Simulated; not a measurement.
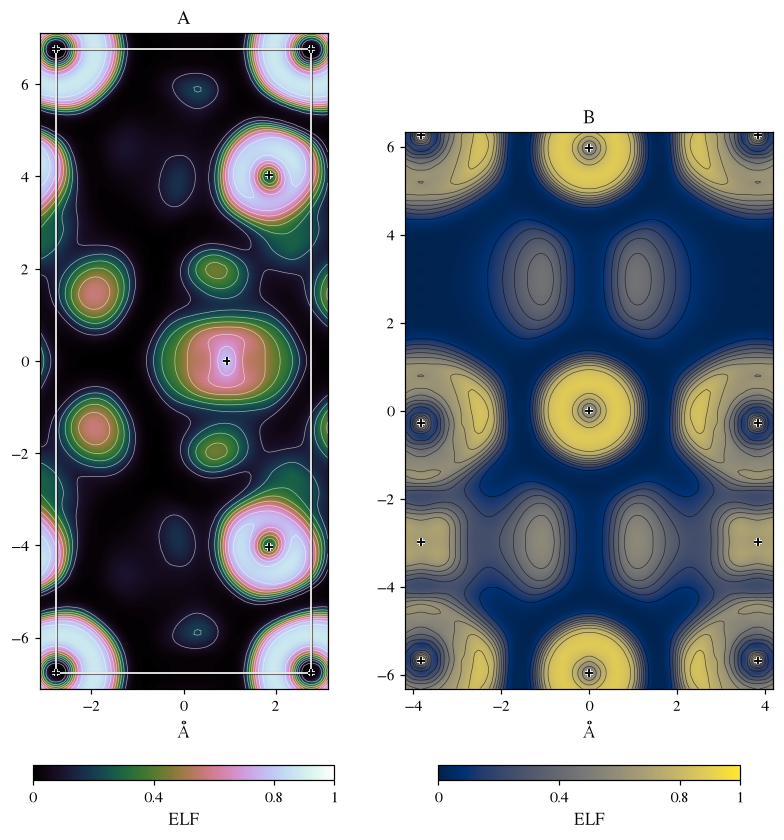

The electron localisation function of 2 systems, each on a plane through atoms (crosses mark nuclei in the plane).

Method: DFT, PBE with spin-orbit coupling, plane waves, PAW.

System 1: RbAuI₄O₁₂, the (101̄) plane of the conventional cell. Space group C2; a structure from a database of computed crystals, not necessarily the ambient phase; started from the database structure prototype, which need not be the ambient phase; not relaxed (largest force 1.0 eV/Å); computed pressure about 5 GPa in this cell.

System 2: K₂PtI₆, the (100) plane of the conventional cell. Space group P4/mnc; a structure from a database of computed crystals, not necessarily the ambient phase; started from the database structure prototype, which need not be the ambient phase.

```yaml
crystal:
  lattice:
    - [7.65794, 0.00000, 0.00000]
    - [0.00000, 7.65794, 0.00000]
    - [0.00000, 0.00000, 11.94108]
  atoms:
    - { symbol: K, position: [0.50000, 0.00000, 0.75000] }
    - { symbol: K, position: [0.00000, 0.50000, 0.75000] }
    - { symbol: K, position: [0.50000, 0.00000, 0.25000] }
    - { symbol: K, position: [0.00000, 0.50000, 0.25000] }
    - { symbol: Pt, position: [0.50000, 0.50000, 0.50000] }
    - { symbol: Pt, position: [0.00000, 0.00000, 0.00000] }
    - { symbol: I, position: [0.70459, 0.19311, 0.00000] }
    - { symbol: I, position: [0.69311, 0.20459, 0.50000] }
    - { symbol: I, position: [0.30689, 0.79541, 0.50000] }
    - { symbol: I, position: [0.29541, 0.80689, 0.00000] }
    - { symbol: I, position: [0.79541, 0.69311, 0.50000] }
    - { symbol: I, position: [0.20459, 0.30689, 0.50000] }
    - { symbol: I, position: [0.00000, 0.00000, 0.22585] }
    - { symbol: I, position: [0.50000, 0.50000, 0.27415] }
    - { symbol: I, position: [0.00000, 0.00000, 0.77415] }
    - { symbol: I, position: [0.50000, 0.50000, 0.72585] }
    - { symbol: I, position: [0.80689, 0.70459, 0.00000] }
    - { symbol: I, position: [0.19311, 0.29541, 0.00000] }
```

Question: Which map belongs to which system?

Answer: Panel A is system 1, RbAuI₄O₁₂: the plane holds Rb, Au and O. Rb–O (2.87 Å): the ELF is about 0.05 at the midpoint: an ionic contact with no shared pair. Panel B is system 2, K₂PtI₆: the plane holds K, Pt and I. Pt–I (2.70 Å): the ELF is about 0.55 at the midpoint.

Run times: of two timed runs behind this (inputs of 18 atoms), the shorter needed 17 s of wall time and the longer 27 s, on one NVIDIA H100 GPU, with 4 threads of AMD EPYC 7R13 (Zen 3). The hosts were shared, and the program was a development build.
